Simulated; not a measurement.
Run report: EuFe₂As₂, single-point calculation (part 1 of 3)

System: EuFe₂As₂ (10 atoms in the cell).
Method: DFT, LDA, PAW, plane waves, scalar-relativistic.

The structure derives from an entry of the Crystallography Open Database. It belongs to a series of runs on one base structure; here: opposed moments ++---- along z. Figures and captions count atoms from 1; the log counts them from 0 in places.

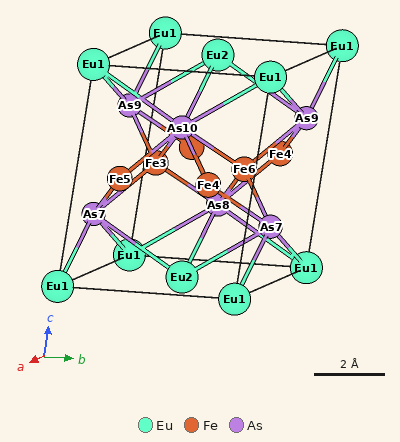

Fig. 1: The structure (ball-and-stick view of the reduced cell, seen slightly off an axis; atoms are numbered from 1 in the order of the input).

**The input**
```yaml
crystal:
  lattice:
    - [-1.9531, 1.9531, 6.06235]
    - [1.9531, -1.9531, 6.06235]
    - [3.9062, 3.9062, -12.1247]
  atoms:
    - { symbol: Eu, position: [0.0, 0.0, 0.0], spin: 7.0, spin_axis: [0.0, 0.0, 7.0] }
    - { symbol: Eu, position: [0.0, 0.0, 0.5], spin: 7.0, spin_axis: [0.0, 0.0, 7.0] }
    - { symbol: Fe, position: [0.25, 0.75, 0.25], spin: 4.0, spin_axis: [0.0, 0.0, -4.0] }
    - { symbol: Fe, position: [0.25, 0.75, 0.75], spin: 4.0, spin_axis: [0.0, 0.0, -4.0] }
    - { symbol: Fe, position: [0.75, 0.25, 0.25], spin: 4.0, spin_axis: [0.0, 0.0, -4.0] }
    - { symbol: Fe, position: [0.75, 0.25, 0.75], spin: 4.0, spin_axis: [0.0, 0.0, -4.0] }
    - { symbol: As, position: [0.3625, 0.3625, 0.0] }
    - { symbol: As, position: [0.3625, 0.3625, 0.5] }
    - { symbol: As, position: [0.6375, 0.6375, 0.0] }
    - { symbol: As, position: [0.6375, 0.6375, 0.5] }
hamiltonian:
  xc: lda
  pseudopotentials: { kind: paw }
basis:
  ecutwfc: 420
kpoints:
  mp_grid: { grid: [3, 3, 2] }
scf:
  occupations: { method: fermi_dirac, width: 0.05 }
  lower_state_search: "off"
  max_iter: 150
output:
  forces: true
  stress: true
magnetization:
  noncollinear: true
```

Machine: 4 threads of Arm Neoverse V1, 24 GiB of memory available, shared host.

Run as:
```bash
dft run input.yaml --threads 4 --pin off --max-ram 9216MiB --backend cpu --events-out ev --progress --plain --runs-dir out
```

**The program's output**
```
Warning: crystal.symmetry: narrowed to the stabiliser of the k-point mesh — unitary ops 16 → 8, anti-unitary 16 → 8; excluded 16 operations that carry a point of the 3×3×2 mesh (shift [0, 0, 0]) off the mesh (the run samples exactly the mesh kpoints.mp_grid names, as under crystal.symmetry.detect: false, and its converged state has the mesh's symmetry, not the crystal's; ε∞, the Born charges and the force constants of a linear response (`dielectric:` by the response, `phonons.method: dfpt`) are averaged over those of the crystal's operations that the state keeps within a tolerance, where `mesh_tensors`, `unaveraged_element` or `gamma_mean_max_change_ev_ang2` stands beside them; a row that `dielectric.field_direction` solves alone is averaged likewise, with nothing beside; a Γ-centred mesh of equal divisions is mapped onto itself by every operation and keeps the whole group, as does a half-shifted one under kpoints.further_shifts: images)
basis.fft_grid_basis auto: the FFT boxes are laid along the combinations [[1, 1, 1], [0, 1, 0], [-1, 1, 0]] of the cell's own vectors, 5.524, 6.662 and 5.524 Å long. The dense box has 40×45×40 points. Along the cell's own vectors, as sized, it would have 45×45×90, 2.53 times as many. [...]
Engine: dft, aarch64-unknown-linux-gnu
Pseudopotentials: kind: paw
Pseudopotential: Eu, paw, valence charge 17, recommended cutoff 420 eV (normal), Eu.paw
Pseudopotential: Fe, paw, valence charge 16, recommended cutoff 420 eV (normal), Fe.paw
Pseudopotential: As, paw, valence charge 15, recommended cutoff 420 eV (normal), As.paw
Functional definition: SPW92
  exchange = slater_x
  correlation = pw_c
Crystal: 10 atoms, lattice volume = 185.004 Å³
Basis set: ecut = 420 eV, 3643 PW (Γ), FFT grids on a1+a2+a3, a2, −a1+a2
Bands: 190, of which v1, the nominal top of the filled ones, is band 158 counted from 1 (157 counted from 0)
Symmetry: 8 space group operations + 8 with time reversal
Moments: of one size on atoms that these operations exchange, one fixing the others by the rotation that the starting moments gave each, and all in one plane where the starting moments lie in one or along one axis (crystal.symmetry.detect: false holds none)
k-points: 8 of 18
Non-local potential: Eu, projectors of the file, l = 0: 3, l = 1: 2, l = 2: 2, l = 3: 3
Non-local potential: Fe, projectors of the file, l = 0: 3, l = 1: 2, l = 2: 3, l = 3: 1
Non-local potential: As, projectors of the file, l = 0: 2, l = 1: 2, l = 2: 3, l = 3: 1
PAW form: soft (Blöchl's): semilocal exchange-correlation on the pseudo side does not see the compensation charge
PAW frozen core: Eu, regenerated for the run's functional, and the local potential with it (the file was generated under x = pbe(κ = 0.804, μ = 0.2195149727645171), c = pbe(β = 0.06672455060314922))
PAW frozen core: Fe, regenerated for the run's functional, and the local potential with it (the file was generated under x = pbe(κ = 0.804, μ = 0.2195149727645171), c = pbe(β = 0.06672455060314922))
PAW frozen core: As, regenerated for the run's functional, and the local potential with it (the file was generated under x = pbe(κ = 0.804, μ = 0.2195149727645171), c = pbe(β = 0.06672455060314922))
PAW one-centre angular grid: Eu, 590 points (default); XC on 64 Gauss nodes
PAW one-centre angular grid: Fe, 590 points (default); XC on 64 Gauss nodes
PAW one-centre angular grid: As, 590 points (default); XC on 64 Gauss nodes
Initial density: superposition of atomic densities (chi_scale 0.1, normalization cell)
Starting moments: Σ|m| = 30 μB on 6 of 10 sites
Initial wavefunctions: pseudopotential atomic-orbital guess
Functional: x = slater, c = lda
iter 1 solved again at ethr=7.03e-3 eV; its pass at ethr=1.00e-1 eV (dr2=1.11e1 eV) is discarded
```

The run behind this (10 atoms in its input) took 4.1 min on 4 threads of Arm Neoverse V1. The machine was shared, so the time is rough. The program was a development build.
